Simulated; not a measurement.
**SrZrO3: a changed input and its effect**

System: SrZrO3 (Imma, 10 atoms in the cell).
Method of the first run: DFT, PBE, plane waves, PAW, no spin polarisation.

The structure comes from a database or a generator, so it may or may not be a known phase. Text and figures count atoms from 1; the logs count them from 0 in places.

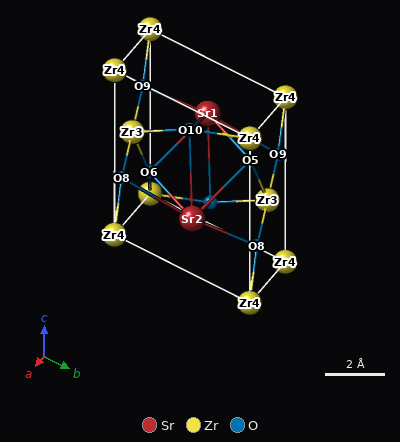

The structure as given in the input (ball-and-stick view of the cell of the calculation, seen slightly off an axis; atoms are numbered from 1 in the order of the input). An atom can appear more than once, as a periodic image.

**Input, the first run**
```yaml
crystal:
  lattice:
    - [-2.9322800962, 4.1156316324, 2.9348739161]
    - [2.9322800962, -4.1156316324, 2.9348739161]
    - [2.9322800962, 4.1156316324, -2.9348739161]
  atoms:
    - { symbol: Sr, position: [0.2387327887, 0.4887327887, 0.75] }
    - { symbol: Sr, position: [0.7612672113, 0.5112672113, 0.25] }
    - { symbol: Zr, position: [0.5, 0.0, 0.5] }
    - { symbol: Zr, position: [0.0, 0.0, 0.0] }
    - { symbol: O, position: [0.667382263, 0.917382263, 0.75] }
    - { symbol: O, position: [0.332617737, 0.082617737, 0.25] }
    - { symbol: O, position: [0.2046608169, 0.5, 0.2046608169] }
    - { symbol: O, position: [0.7953391831, 0.0, 0.2953391831] }
    - { symbol: O, position: [0.2046608169, 0.0, 0.7046608169] }
    - { symbol: O, position: [0.7953391831, 0.5, 0.7953391831] }
basis:
  ecutwfc: 420
  ecutrho_ratio: 6
kpoints:
  mp_grid: { grid: [6, 6, 6] }
hamiltonian:
  xc: pbe
scf:
  occupations: { method: gaussian, width: 0.02 }
output:
  forces: true
  eigenvalues: true
  stress: true
```

Launched with:
```bash
dft run input.yaml --threads 1 --pin off --max-ram 2560MiB --backend cpu --events-out ev --progress --plain --runs-dir out
```

Hardware: 1 thread of Arm Neoverse V1, 24 GiB of memory available, shared host.

**Output, shortened to warnings, some set-up lines, iterations and results (the first run)**
```
Basis set: ecut = 420 eV, 2733 PW (Γ), exchange–correlation on 96×96×96 points (8 copies of the dense FFT grid, shifted against one another)
Symmetry: 8 space group operations
k-points: 46 of 216
Initial density: superposition of atomic densities (neutral atoms: chi_scale 0, normalization atom), corrected by the library's trained network
[...]
SCF iter   1: F=—  HF=-18878.759254 eV  |F-HF|=—  |Δ(HF+E_count)|=         —  Δρ=9.36e-4  dr2=5.84e-4  ethr=1.77e-3  ⟨swp⟩=9.6  Hψ=11656  notcnv=0  defer=9
SCF iter   2: F=—  HF=-18878.760936 eV  |F-HF|=—  |Δ(HF+E_count)|=   1.68e-3  Δρ=4.90e-4  dr2=1.98e-4  ethr=7.30e-7  ⟨swp⟩=3.4  Hψ=6096  notcnv=0  defer=163
SCF iter   3: F=—  HF=-18878.761147 eV  |F-HF|=—  |Δ(HF+E_count)|=   2.10e-4  Δρ=2.53e-4  dr2=5.46e-5  ethr=2.48e-7  ⟨swp⟩=2.0  Hψ=3357  notcnv=0  defer=118
SCF iter   4: F=—  HF=-18878.761477 eV  |F-HF|=—  |Δ(HF+E_count)|=   3.30e-4  Δρ=1.19e-4  dr2=1.78e-5  ethr=6.82e-8  ⟨swp⟩=2.0  Hψ=3507  notcnv=0  defer=118
SCF iter   5: F=—  HF=-18878.761482 eV  |F-HF|=—  |Δ(HF+E_count)|=   4.80e-6  Δρ=2.63e-5  dr2=1.15e-6  ethr=2.23e-8  ⟨swp⟩=2.0  Hψ=2951  notcnv=0  defer=118
SCF iter   6: F=—  HF=-18878.761483 eV  |F-HF|=—  |Δ(HF+E_count)|=   5.22e-7  Δρ=1.14e-5  dr2=1.69e-7  ethr=1.44e-9  ⟨swp⟩=2.0  Hψ=3200  notcnv=0  defer=118
SCF iter   7: F=-18878.761483 eV  HF=-18878.761483 eV  |F-HF|=3.37e-8  |Δ(HF+E_count)|=   8.17e-9  Δρ=5.97e-6  dr2=4.96e-8  ethr=1.25e-10  ⟨swp⟩=12.5  Hψ=10734  notcnv=0
SCF 1 converged in 7 iterations: F = -18878.761483 eV  dr2 = 4.96e-8
SCF converged after 7 iterations
Free energy (F): -18878.761483 eV
Harris-Foulkes:  -18878.761483 eV  (|F-HF|=3.37e-8)
Internal energy: -18878.761483 eV  (E = F + TS)
E sigma→0 (E₀):  -18878.761483 eV
Fermi energy:    10.539896 eV
--- Per-component energies (eV) ---
  E_band       = -341.663687
  E_kinetic    = 2215.761327
  E_local      = -4482.988078  (includes V_loc(G=0)·N_el)
  E_nonlocal   = 841.744213
  E_hartree    = 1408.340039
  E_xc         = -1120.722498
  E_vxc        = -1281.211747  (∫ρ·V_xc dr)
  E_paw        = -12242.277855  (= ΣΔE_a)
  E_vpaw       = -451.649802  (= ΣTr[D̂ρ^β])
  E_aug_tail   = 0.003203  (compensation charges beyond the density's cutoff)
  E_ewald      = -5498.621835
  E_smearing   = -0.000000  (= −TS)
  E_closure    = 0.000000  (closes the sum)
  Σ components = -18878.761483   (vs F -18878.761483, Δ=0.00e0)
--- Forces (eV/Å), atoms counted from 1 ---
  atom   1  Sr     0.00000000     0.00000000    -0.00010480
  atom   2  Sr     0.00000000     0.00000000     0.00010480
  atom   3  Zr     0.00000000     0.00000000     0.00000000
  atom   4  Zr     0.00000000     0.00000000     0.00000000
  atom   5  O      0.00000000     0.00000000     0.00002942
  atom   6  O      0.00000000     0.00000000    -0.00002942
  atom   7  O      0.00000000     0.00010884     0.00000000
  atom   8  O      0.00000000    -0.00010884     0.00000000
  atom   9  O      0.00000000     0.00010884     0.00000000
  atom  10  O      0.00000000    -0.00010884    -0.00000000
  max |Σ_I F_I| component: 6.51e-19 eV/Å
--- Stress (GPa, compression-positive) ---
        0.002733       0.000000       0.000000
        0.000000       0.008312       0.000000
        0.000000       0.000000       0.001322
  P = ⅓ Tr σ = 0.0041 GPa (0.041 kbar)
```

For the second run the input was changed thus:
```diff
-  ecutrho_ratio: 6
+  ecutrho_ratio: 4
+magnetization:
+  spin_polarized: true
```

What does this change do to the results?

The energy is the same within 0.01 meV per atom. With spin allowed, the absolute moment of the cell comes to 0.00 μB. No starting moments were typed, and not all magnetic orders were tried. The SCF takes 10 iterations against 7. On the same kind of shared host the second run took about 1.6 times as long. The two runs start from different initial densities, which also moves the count.

**Output, shortened to warnings, some set-up lines, iterations and results (the second run)**
```
Basis set: ecut = 420 eV, 2733 PW (Γ), exchange–correlation on 80×80×80 points (8 copies of the dense FFT grid, shifted against one another)
Symmetry: 8 space group operations
k-points: 46 of 216
Initial density: superposition of atomic densities (chi_scale 0.1, normalization cell, long waves kept (reshape's long-wave potential 0.00 eV rms))
[...]
SCF iter   1: F=—  HF=-18879.159046 eV  |F-HF|=—  |Δ(HF+E_count)|=         —  Δρ=2.51e-2 (↑2.51e-2 ↓2.51e-2)  dr2=2.89e0  dr2_m=0.00e0  M=0.000 μB ∫|m|=0.000 μB  β_m=0.30  …
SCF iter   2: F=—  HF=-18878.888765 eV  |F-HF|=—  |Δ(HF+E_count)|=   2.70e-1  Δρ=1.72e-2 (↑1.72e-2 ↓1.72e-2)  dr2=1.50e0  dr2_m=0.00e0  M=0.000 μB ∫|m|=0.000 μB  β_m=0.65  …
SCF iter   3: F=—  HF=-18878.774834 eV  |F-HF|=—  |Δ(HF+E_count)|=   1.14e-1  Δρ=7.52e-3 (↑7.52e-3 ↓7.52e-3)  dr2=2.16e-1  dr2_m=0.00e0  M=0.000 μB ∫|m|=0.000 μB  β_m=0.58  …
SCF iter   4: F=—  HF=-18878.750848 eV  |F-HF|=—  |Δ(HF+E_count)|=   2.40e-2  Δρ=1.96e-3 (↑1.96e-3 ↓1.96e-3)  dr2=1.52e-2  dr2_m=0.00e0  M=0.000 μB ∫|m|=0.000 μB  β_m=0.77  …
SCF iter   5: F=—  HF=-18878.760975 eV  |F-HF|=—  |Δ(HF+E_count)|=   1.01e-2  Δρ=4.20e-4 (↑4.20e-4 ↓4.20e-4)  dr2=7.65e-4  dr2_m=0.00e0  M=0.000 μB ∫|m|=0.000 μB  β_m=0.81  …
SCF iter   6: F=—  HF=-18878.761507 eV  |F-HF|=—  |Δ(HF+E_count)|=   5.32e-4  Δρ=2.98e-4 (↑2.98e-4 ↓2.98e-4)  dr2=4.21e-4  dr2_m=0.00e0  M=0.000 μB ∫|m|=0.000 μB  β_m=0.68  …
SCF iter   7: F=—  HF=-18878.761463 eV  |F-HF|=—  |Δ(HF+E_count)|=   4.43e-5  Δρ=6.81e-5 (↑6.81e-5 ↓6.81e-5)  dr2=2.20e-5  dr2_m=0.00e0  M=0.000 μB ∫|m|=0.000 μB  β_m=0.79  …
SCF iter   8: F=—  HF=-18878.761472 eV  |F-HF|=—  |Δ(HF+E_count)|=   9.35e-6  Δρ=1.29e-5 (↑1.29e-5 ↓1.29e-5)  dr2=1.11e-6  dr2_m=0.00e0  M=0.000 μB ∫|m|=0.000 μB  β_m=0.89  …
SCF iter   9: F=-18878.761473 eV  HF=-18878.761473 eV  |F-HF|=3.25e-8  |Δ(HF+E_count)|=   1.30e-6  Δρ=2.22e-6 (↑2.22e-6 ↓2.22e-6)  dr2=2.88e-8  dr2_m=0.00e0  M=0.000 μB …
SCF iter  10: F=-18878.761473 eV  HF=-18878.761473 eV  |F-HF|=7.57e-10  |Δ(HF+E_count)|=   3.75e-8  Δρ=3.55e-7 (↑3.55e-7 ↓3.55e-7)  dr2=1.01e-9  dr2_m=0.00e0  M=0.000 μB …
SCF 1 converged in 10 iterations: F = -18878.761473 eV  dr2 = 1.01e-9
SCF converged after 10 iterations
an eigenvalue changed by more than its tolerance at an iteration that met the thresholds in force, so the SCF went on 1 time: the last check found none over its tolerance
Magnetization: 0.0000 μB (40.0000 up, 40.0000 down)
Absolute magnetization: 0.0000 μB (∫|ρ↑−ρ↓|)
Spin contamination: 0.0000 ħ² per cell (⟨S²⟩ above its minimum at these occupations)
Per-site moments (μB) at R_I (Å): [(0.0, 1.037876533050264), (0.0, 1.037876533050264), (0.0, 0.8694082331724622), (0.0, 0.8694082331724622), (0.0, 0.8721012779994785), (0.0, 0.8721012779994782), (0.0, 0.8694082331724622), (0.0, 0.8694082331724622), (0.0, 0.8694082331724622), (0.0, …
Free energy (F): -18878.761473 eV
Harris-Foulkes:  -18878.761473 eV  (|F-HF|=7.57e-10)
Internal energy: -18878.761473 eV  (E = F + TS)
E sigma→0 (E₀):  -18878.761473 eV
Fermi energy:    10.539969 eV
--- Per-component energies (eV) ---
  E_band       = -341.662528
  E_kinetic    = 2215.760931
  E_local      = -4482.997790  (includes V_loc(G=0)·N_el)
  E_nonlocal   = 841.744177
  E_hartree    = 1408.338378
  E_xc         = -1120.722462
  E_vxc        = -1281.211750  (∫ρ·V_xc dr)
  E_paw        = -12242.277667  (= ΣΔE_a)
  E_vpaw       = -451.649732  (= ΣTr[D̂ρ^β])
  E_aug_tail   = 0.014793  (compensation charges beyond the density's cutoff)
  E_ewald      = -5498.621835
  E_smearing   = -0.000000  (= −TS)
  E_closure    = -0.000000  (closes the sum)
  Σ components = -18878.761473   (vs F -18878.761473, Δ=0.00e0)
--- Forces (eV/Å), atoms counted from 1 ---
  atom   1  Sr     0.00000000     0.00000000    -0.00000652
  atom   2  Sr     0.00000000     0.00000000     0.00000652
  atom   3  Zr     0.00000000     0.00000000     0.00000000
  atom   4  Zr     0.00000000    -0.00000000    -0.00000000
  atom   5  O      0.00000000     0.00000000    -0.00000575
  atom   6  O      0.00000000     0.00000000     0.00000575
  atom   7  O     -0.00000000     0.00008179     0.00000000
  atom   8  O      0.00000000    -0.00008179    -0.00000000
  atom   9  O      0.00000000     0.00008179     0.00000000
  atom  10  O     -0.00000000    -0.00008179     0.00000000
  max |Σ_I F_I| component: 1.08e-18 eV/Å
--- Stress (GPa, compression-positive) ---
        0.002938       0.000000       0.000000
        0.000000       0.008302       0.000000
        0.000000       0.000000       0.001463
  P = ⅓ Tr σ = 0.0042 GPa (0.042 kbar)
```

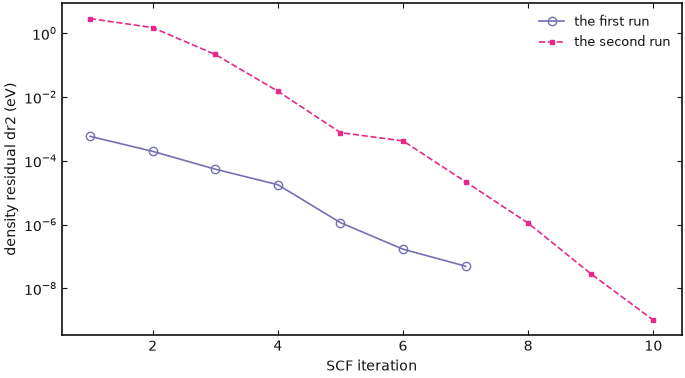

Convergence of the two runs: density residual dr2 against the SCF iteration. The first run takes 7 iterations in all, and the second run takes 10.

**The two runs side by side**

| quantity | the first run | the second run |
| --- | --- | --- |
| outcome | converged | converged |
| free energy per atom (eV) | −1887.8761 | −1887.8761 |
| gap on the mesh (eV) | 3.58 | 3.58 |
| pressure (GPa) | 0.00 | 0.00 |
| largest force (eV/Å) | 0.000 | 0.000 |
| SCF iterations | 7 | 10 |
| irreducible k-points | 46 | 46 |
| plane waves at Γ | 2733 | 2733 |
| net moment of the cell (μB) | – | 0.00 |
| absolute moment of the cell (μB) | – | 0.00 |
| wall time (shared host) | 20 s | 32 s |

For the second run: Warnings: spin is on but no starting moments are given.
